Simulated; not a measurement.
# Two runs on SiO₂

System: SiO₂ (Pm, 12 atoms in the cell).
Method of run 1: DFT PBE, scalar-relativistic, plane waves, PAW, no spin polarisation.

The structure derives from a Materials Project entry. Text and figures count atoms from 1; the logs count them from 0 in places.

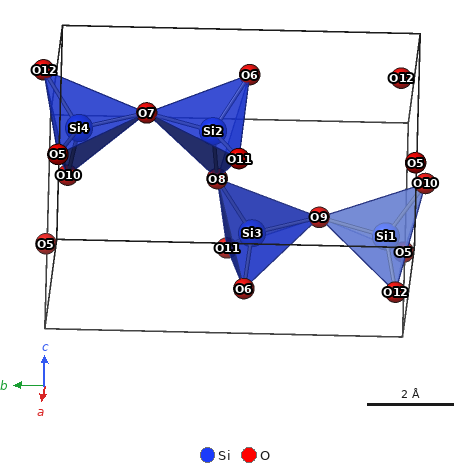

Fig. 1: The input geometry (polyhedral view of the cell of the calculation, set on other vectors, seen at an oblique angle; polyhedra are completed across the faces of the cell; atoms are numbered from 1 in the order of the input). An atom can appear more than once, as a periodic image.

## Input, run 1
```yaml
crystal:
  lattice:
    - [8.3927239847, 0.0, 0.0]
    - [0.0, 4.4003708926, 2.5527482125]
    - [0.0, -4.3569496446, 2.4763518845]
  atoms:
    - { symbol: Si, position: [0.9372043249, 0.6697238891, 0.3396284755] }
    - { symbol: Si, position: [0.4372251226, 0.3393727418, 0.669172684] }
    - { symbol: Si, position: [0.5627956751, 0.6697238891, 0.3396284755] }
    - { symbol: Si, position: [0.0627748774, 0.3393727418, 0.669172684] }
    - { symbol: O, position: [-0.0030458434, 0.6018265427, 0.6047901066] }
    - { symbol: O, position: [0.5381282266, 0.0290996707, 0.4605544509] }
    - { symbol: O, position: [0.25, 0.2701901088, 0.5798540398] }
    - { symbol: O, position: [0.4589766564, 0.4592957986, 0.0318691531] }
    - { symbol: O, position: [0.75, 0.5851775957, 0.2621212101] }
    - { symbol: O, position: [0.0410233436, 0.4592957986, 0.0318691531] }
    - { symbol: O, position: [0.5030458434, 0.6018265427, 0.6047901066] }
    - { symbol: O, position: [0.9618717734, 0.0290996707, 0.4605544509] }
basis:
  ecutwfc: 420
kpoints:
  mp_grid: { grid: [4, 6, 6] }
hamiltonian:
  xc: pbe
scf:
  occupations: { method: gaussian, width: 0.02 }
output:
  forces: true
  stress: true
  eigenvalues: true
relax:
  adjacent_minimum: "off"
  f_tol: 0.008
  max_steps: 40
```

Command:
```bash
dft run input.yaml --threads 2 --pin off --max-ram 5120MiB --backend cpu --events-out ev --progress --plain --runs-dir out
```

Hardware: 2 threads of Intel Xeon @ 2.60GHz (Ice Lake), 24 GiB of memory available, shared host.

## Output, shortened to warnings, some set-up lines, iterations and results (run 1)
```
Warning: output.stress: scf.convergence.dr2_threshold = 6.4e-8 eV (the default of a walk held to its f_tol) is looser than the 1.2e-9 eV advised for a printed stress (1e-10 eV for each atom of the cell: 12). What an SCF threshold leaves in a stress goes as its square root, and in the free energy as the threshold itself, and one threshold admits the most on a small cell: of the crystals measured, …
Basis set: ecut = 420 eV, 3643 PW (Γ), exchange–correlation on 120×72×72 points (8 copies of the dense FFT grid, shifted against one another)
Symmetry: 2 space group operations
k-points: 60 of 144 (time reversal used)
Initial density: superposition of atomic densities (neutral atoms: chi_scale 0, normalization atom), corrected by the library's trained network
[...]
SCF iter   1: F=—  HF=-7096.364574 eV  |F-HF|=—  |Δ(HF+E_count)|=         —  Δρ=9.45e-4  dr2=6.12e-4  ethr=1.77e-3  ⟨swp⟩=7.8  Hψ=14055  notcnv=0  defer=52
SCF iter   2: F=—  HF=-7096.367241 eV  |F-HF|=—  |Δ(HF+E_count)|=   2.67e-3  Δρ=4.98e-4  dr2=1.46e-4  ethr=9.57e-7  ⟨swp⟩=2.7  Hψ=5776  notcnv=0  defer=283
SCF iter   3: F=—  HF=-7096.368151 eV  |F-HF|=—  |Δ(HF+E_count)|=   9.10e-4  Δρ=2.01e-4  dr2=4.80e-5  ethr=2.28e-7  ⟨swp⟩=2.0  Hψ=4662  notcnv=0  defer=283
SCF iter   4: F=—  HF=-7096.368218 eV  |F-HF|=—  |Δ(HF+E_count)|=   6.68e-5  Δρ=3.77e-5  dr2=2.21e-6  ethr=7.51e-8  ⟨swp⟩=2.0  Hψ=3813  notcnv=0  defer=283
SCF iter   5: F=-7096.368222 eV  HF=-7096.368221 eV  |F-HF|=4.92e-7  |Δ(HF+E_count)|=   3.43e-6  Δρ=1.52e-5  dr2=3.84e-7  ethr=3.45e-9  ⟨swp⟩=2.0  Hψ=3781  notcnv=0  defer=283
[... 20 lines ...]
SCF iter   4: F=—  HF=-7096.384628 eV  |F-HF|=—  |Δ(HF+E_count)|=   1.54e-4  Δρ=2.85e-5  dr2=8.53e-7  ethr=2.98e-8  ⟨swp⟩=2.0  Hψ=3788  notcnv=0  defer=267
SCF iter   5: F=—  HF=-7096.384628 eV  |F-HF|=—  |Δ(HF+E_count)|=   3.51e-7  Δρ=5.90e-6  dr2=6.79e-8  ethr=1.33e-9  ⟨swp⟩=2.3  Hψ=3834  notcnv=0  defer=267
SCF iter   6: F=-7096.384628 eV  HF=-7096.384628 eV  |F-HF|=1.58e-8  |Δ(HF+E_count)|=   1.48e-8  Δρ=4.18e-6  dr2=2.45e-8  ethr=1.00e-10  ⟨swp⟩=10.8  Hψ=11461  notcnv=0
SCF 4 converged in 6 iterations: F = -7096.384628 eV  dr2 = 2.45e-8
relax step   4: F+E_penalty+E_count = -7096.38462829 eV  Δ(F+E_penalty+E_count) = -1.133e-4 eV  max|allowed force component| = 1.990e-3 eV/Å  Δτ_max = 0.0071 Å  (6 SCF iters, …
SCF converged after 6 iterations
Free energy (F): -7096.384628 eV
Harris-Foulkes:  -7096.384628 eV  (|F-HF|=1.58e-8)
Internal energy: -7096.384628 eV  (E = F + TS)
E sigma→0 (E₀):  -7096.384628 eV
Fermi energy:    3.512148 eV
--- Per-component energies (eV) ---
  E_band       = -387.999866
  E_kinetic    = 1606.098145
  E_local      = -4759.836729  (includes V_loc(G=0)·N_el)
  E_nonlocal   = 479.603677
  E_hartree    = 1769.324056
  E_xc         = -815.782761
  E_vxc        = -946.682224  (∫ρ·V_xc dr)
  E_paw        = -3324.492292  (= ΣΔE_a)
  E_vpaw       = -305.847395  (= ΣTr[D̂ρ^β])
  E_aug_tail   = 0.020778  (compensation charges beyond the density's cutoff)
  E_ewald      = -2051.319502
  E_smearing   = -0.000000  (= −TS)
  E_closure    = -0.000000  (closes the sum)
  Σ components = -7096.384628   (vs F -7096.384628, Δ=0.00e0)
--- Forces (eV/Å), atoms counted from 1 ---
  atom   1  Si    -0.00198997     0.00029090    -0.00055195
  atom   2  Si    -0.00041853     0.00073423    -0.00134731
  atom   3  Si     0.00198997     0.00029090    -0.00055195
  atom   4  Si     0.00041853     0.00073423    -0.00134731
  atom   5  O     -0.00099978     0.00094197     0.00094587
  atom   6  O     -0.00066456    -0.00177777     0.00040162
  atom   7  O      0.00000000    -0.00070901     0.00078912
  atom   8  O     -0.00100733     0.00010853    -0.00082138
  atom   9  O      0.00000000     0.00011469     0.00195457
  atom  10  O      0.00100733     0.00010853    -0.00082138
  atom  11  O      0.00099978     0.00094197     0.00094587
  atom  12  O      0.00066456    -0.00177777     0.00040162
  max |Σ_I F_I| component: 2.61e-6 eV/Å
--- Stress (GPa, compression-positive) ---
        0.311709       0.000000       0.000000
        0.000000       1.136126      -0.464700
        0.000000      -0.464700       0.291690
  P = ⅓ Tr σ = 0.5798 GPa (5.798 kbar)
--- Relaxed structure (4 steps of the walk, 4 accepted, 0 SCFs on fresh bases) ---
  F+E_penalty+E_count = -7096.38462829 eV   max|allowed force component| = 1.990e-3 eV/Å
  atoms:
    - { symbol: Si, position: [0.9370204471989874, 0.6700066827060496, 0.339573353719401] }
    - { symbol: Si, position: [0.4370929734053559, 0.33912708363507565, 0.6689449135455936] }
    - { symbol: Si, position: [0.5629795528010125, 0.6700066827060496, 0.339573353719401] }
    - { symbol: Si, position: [0.0629070265946441, 0.33912708363507565, 0.6689449135455936] }
    - { symbol: O, position: [-0.006020373806626941, 0.6054913296915654, 0.6115256860490691] }
    - { symbol: O, position: [0.5367080570970821, 0.028118848169326, 0.4559189378546529] }
    - { symbol: O, position: [0.25, 0.27436825093447875, 0.5766603057225792] }
[...]
```

The input of run 2 differs as follows (lines with − go, lines with + come):
```diff
+  mixing: { preconditioner: kerker }
```

Predict how the results change.

Both reach the same energy, so the change doesn't alter the result. The SCF takes 24 iterations over all geometry steps against 22.

## Output, shortened to warnings, some set-up lines, iterations and results (run 2)
```
Warning: output.stress: scf.convergence.dr2_threshold = 6.4e-8 eV (the default of a walk held to its f_tol) is looser than the 1.2e-9 eV advised for a printed stress (1e-10 eV for each atom of the cell: 12). What an SCF threshold leaves in a stress goes as its square root, and in the free energy as the threshold itself, and one threshold admits the most on a small cell: of the crystals measured, …
Basis set: ecut = 420 eV, 3643 PW (Γ), exchange–correlation on 120×72×72 points (8 copies of the dense FFT grid, shifted against one another)
Symmetry: 2 space group operations
k-points: 60 of 144 (time reversal used)
Initial density: superposition of atomic densities (neutral atoms: chi_scale 0, normalization atom), corrected by the library's trained network
[...]
SCF iter   1: F=—  HF=-7096.364574 eV  |F-HF|=—  |Δ(HF+E_count)|=         —  Δρ=9.45e-4  dr2=6.12e-4  ethr=1.77e-3  ⟨swp⟩=7.8  Hψ=14055  notcnv=0  defer=52
SCF iter   2: F=—  HF=-7096.367192 eV  |F-HF|=—  |Δ(HF+E_count)|=   2.62e-3  Δρ=5.06e-4  dr2=1.71e-4  ethr=9.57e-7  ⟨swp⟩=2.7  Hψ=5763  notcnv=0  defer=283
SCF iter   3: F=—  HF=-7096.368163 eV  |F-HF|=—  |Δ(HF+E_count)|=   9.70e-4  Δρ=1.72e-4  dr2=4.75e-5  ethr=2.68e-7  ⟨swp⟩=2.0  Hψ=4678  notcnv=0  defer=283
SCF iter   4: F=—  HF=-7096.368212 eV  |F-HF|=—  |Δ(HF+E_count)|=   4.92e-5  Δρ=5.28e-5  dr2=7.24e-6  ethr=7.42e-8  ⟨swp⟩=2.0  Hψ=3727  notcnv=0  defer=283
SCF iter   5: F=-7096.368222 eV  HF=-7096.368221 eV  |F-HF|=8.33e-7  |Δ(HF+E_count)|=   8.78e-6  Δρ=1.81e-5  dr2=1.25e-6  ethr=1.13e-8  ⟨swp⟩=2.8  Hψ=4251  notcnv=0  defer=283
[... 22 lines ...]
SCF iter   5: F=—  HF=-7096.384628 eV  |F-HF|=—  |Δ(HF+E_count)|=   5.30e-7  Δρ=1.09e-5  dr2=4.18e-7  ethr=3.19e-9  ⟨swp⟩=2.1  Hψ=3993  notcnv=0  defer=267
SCF iter   6: F=—  HF=-7096.384628 eV  |F-HF|=—  |Δ(HF+E_count)|=   7.50e-8  Δρ=7.58e-6  dr2=1.58e-7  ethr=6.54e-10  ⟨swp⟩=2.0  Hψ=3827  notcnv=0  defer=267
SCF iter   7: F=-7096.384628 eV  HF=-7096.384628 eV  |F-HF|=2.75e-8  |Δ(HF+E_count)|=   2.82e-9  Δρ=3.21e-6  dr2=4.62e-8  ethr=1.00e-10  ⟨swp⟩=10.3  Hψ=11367  notcnv=0
SCF 4 converged in 7 iterations: F = -7096.384628 eV  dr2 = 4.62e-8
relax step   4: F+E_penalty+E_count = -7096.38462812 eV  Δ(F+E_penalty+E_count) = -1.145e-4 eV  max|allowed force component| = 2.004e-3 eV/Å  Δτ_max = 0.0063 Å  (7 SCF iters, …
SCF converged after 7 iterations
Free energy (F): -7096.384628 eV
Harris-Foulkes:  -7096.384628 eV  (|F-HF|=2.75e-8)
Internal energy: -7096.384628 eV  (E = F + TS)
E sigma→0 (E₀):  -7096.384628 eV
Fermi energy:    3.512394 eV
--- Per-component energies (eV) ---
  E_band       = -388.003618
  E_kinetic    = 1606.104411
  E_local      = -4759.929887  (includes V_loc(G=0)·N_el)
  E_nonlocal   = 479.604927
  E_hartree    = 1769.364255
  E_xc         = -815.784293
  E_vxc        = -946.684204  (∫ρ·V_xc dr)
  E_paw        = -3324.493367  (= ΣΔE_a)
  E_vpaw       = -305.848709  (= ΣTr[D̂ρ^β])
  E_aug_tail   = 0.020778  (compensation charges beyond the density's cutoff)
  E_ewald      = -2051.271453
  E_smearing   = -0.000000  (= −TS)
  E_closure    = -0.000000  (closes the sum)
  Σ components = -7096.384628   (vs F -7096.384628, Δ=0.00e0)
--- Forces (eV/Å), atoms counted from 1 ---
  atom   1  Si    -0.00188783     0.00076187    -0.00056815
  atom   2  Si    -0.00017348     0.00141586    -0.00156364
  atom   3  Si     0.00188783     0.00076187    -0.00056815
  atom   4  Si     0.00017348     0.00141586    -0.00156364
  atom   5  O     -0.00139173     0.00043234     0.00119359
  atom   6  O     -0.00025840    -0.00147745     0.00043791
  atom   7  O      0.00000000    -0.00200118     0.00023795
  atom   8  O     -0.00135535    -0.00034889    -0.00058689
  atom   9  O      0.00000000     0.00047314     0.00194617
  atom  10  O      0.00135535    -0.00034889    -0.00058689
  atom  11  O      0.00139173     0.00043234     0.00119359
  atom  12  O      0.00025840    -0.00147745     0.00043791
  max |Σ_I F_I| component: 3.94e-5 eV/Å
--- Stress (GPa, compression-positive) ---
        0.317896       0.000000       0.000000
        0.000000       1.139813      -0.464966
        0.000000      -0.464966       0.294449
  P = ⅓ Tr σ = 0.5841 GPa (5.841 kbar)
--- Relaxed structure (4 steps of the walk, 4 accepted, 0 SCFs on fresh bases) ---
  F+E_penalty+E_count = -7096.38462812 eV   max|allowed force component| = 2.004e-3 eV/Å
  atoms:
    - { symbol: Si, position: [0.9370215584571241, 0.6699975745803314, 0.33957633877652793] }
    - { symbol: Si, position: [0.43709269524949, 0.3391316767179062, 0.6689502048565868] }
    - { symbol: Si, position: [0.5629784415428758, 0.6699975745803314, 0.33957633877652793] }
    - { symbol: Si, position: [0.06290730475050998, 0.3391316767179062, 0.6689502048565868] }
    - { symbol: O, position: [-0.006029328637786539, 0.6054893680870811, 0.6115316395228361] }
    - { symbol: O, position: [0.5366806258149658, 0.02809666864746374, 0.4559026165413058] }
    - { symbol: O, position: [0.25, 0.2744693267143763, 0.5766676518437827] }
[...]
```

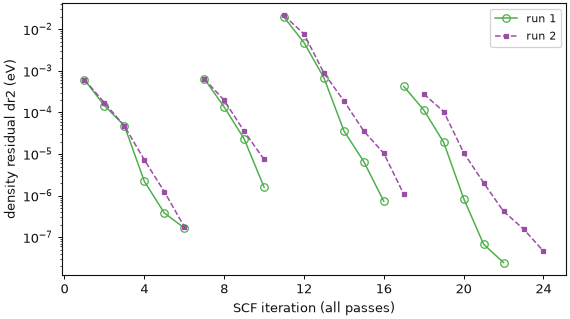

Fig. 2: Convergence of the two runs: density residual dr2 against the SCF iteration. A break in a curve parts two SCF passes. Run 1 takes 22 iterations in all, and run 2 takes 24.

## The two runs side by side

| quantity | run 1 | run 2 |
| --- | --- | --- |
| outcome | converged | converged |
| free energy per atom (eV) | −591.3654 | −591.3654 |
| gap on the mesh (eV) | 5.66 | 5.66 |
| pressure (GPa) | 0.58 | 0.58 |
| largest force (eV/Å) | 0.002 | 0.002 |
| SCF iterations | 22 | 24 |
| irreducible k-points | 60 | 60 |
| wall time (shared host) | 69 s | 72 s |

For both runs: Warnings: the SCF threshold is looser than advised for the printed stress.
